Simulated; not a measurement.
Input of the run:

```yaml
crystal:
  lattice:
    - [-1.7780461642, 2.3367538595, 2.431506]
    - [1.7780461642, -2.3367538595, 2.431506]
    - [1.7780461642, 2.3367538595, -2.431506]
  atoms:
    - { symbol: Lu, position: [0.0, 0.0, 0.0] }
    - { symbol: C, position: [0.359785, 0.5, 0.859785] }
    - { symbol: C, position: [0.640215, 0.5, 0.140215] }
hamiltonian:
  xc: r2scan
  pseudopotentials: { kind: paw }
kpoints:
  mp_grid: { grid: [9, 9, 9] }
  band_path:
    path:
      - [[0.0, 0.0, 0.0], [-0.3836827536, 0.3836827536, 0.3836827536], [-0.3645781398, 0.3645781398, 0.4027873674], [0.0, 0.0, 0.5], [0.25, 0.25, 0.25], [0.0, 0.5, 0.0], [0.3836827536, 0.6163172464, -0.3836827536], [0.5, 0.5, -0.5], [0.0, 0.0, 0.0], [0.4808953862, -0.4808953862, 0.4808953862], [0.5, 0.0, 0.0], [0.25, 0.25, 0.25]]
      - [[0.3645781398, -0.3645781398, 0.5972126326], [0.4808953862, -0.4808953862, 0.4808953862]]
      - [[0.5191046138, 0.4808953862, -0.4808953862], [0.5, 0.5, -0.5]]
    npoints: 14
scf:
  occupations: { method: fermi_dirac, width: 0.05 }
  n_extra_bands: 7
output:
  forces: true
  stress: true
  eigenvalues: true
  fatbands: true
```

System: LuC2, space group Immm, 3 atoms in the primitive cell.

Method: r2SCAN, built-in PAW, no spin polarisation, no spin-orbit coupling, 9×9×9 k mesh, 500 eV cutoff, Fermi-Dirac smearing of 0.05 eV.

What will the band structure look like? The path is Γ–X–L–T–W–R–X1–Z–Γ–Y–S–W|L1–Y|Y1–Z.

A metal: 2 bands cross the Fermi level along this path. Bands cross the Fermi level on Γ–X, L–T, T–W, W–R, Z–Γ, Γ–Y and S–W, and not on X–L, R–X1, X1–Z, Y–S, L1–Y and Y1–Z. At S the nearest levels lie 3.35 eV below and 1.53 eV above the Fermi level.

Spin-orbit coupling is left out, which matters for Lu. The PAW data sets were made with another functional. The k mesh is thin for a metal, so its Fermi level is uncertain. Semilocal functionals put the filled 4f levels of Lu too high. The cell comes from a database of computed structures, and whether it is the stable form of this composition wasn't checked. In reduced coordinates of the cell that was run, X is (−0.384, 0.384, 0.384), L is (−0.365, 0.365, 0.403), T is (0, 0, 0.5), W is (0.25, 0.25, 0.25), R is (0, 0.5, 0), X1 is (0.384, 0.616, −0.384), Z is (0.5, 0.5, −0.5), Y is (0.481, −0.481, 0.481), S is (0.5, 0, 0), L1 is (0.365, −0.365, 0.597) and Y1 is (0.519, 0.481, −0.481).

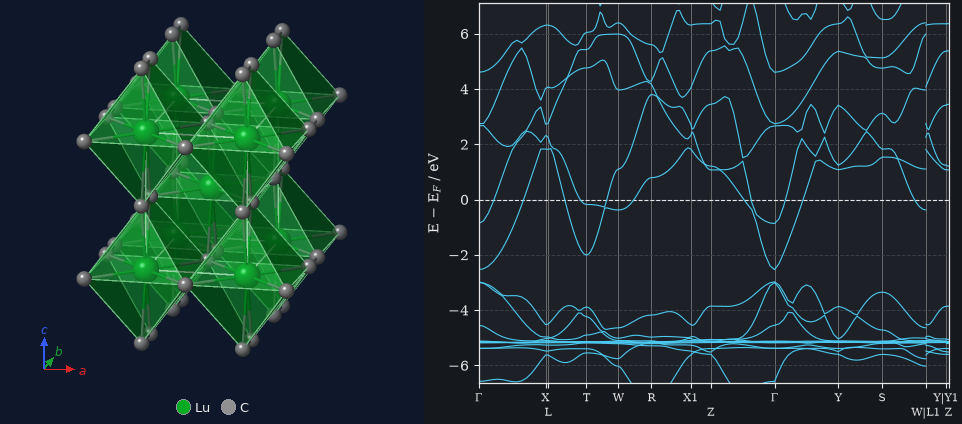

Band structure, beside the structure. Energies are counted from the Fermi level.

Timing: the r2SCAN band structure behind this (3 atoms in its input) took 15 s of wall time on 2 threads of Arm Neoverse V1, with a peak memory of 0.53 GiB. Command: `dft run input.yaml --threads 2 --pin off --max-ram 5632MiB --backend cpu --events-out ev --progress --plain --runs-dir out`. The host was shared, so the time is rough. The program was a development build.
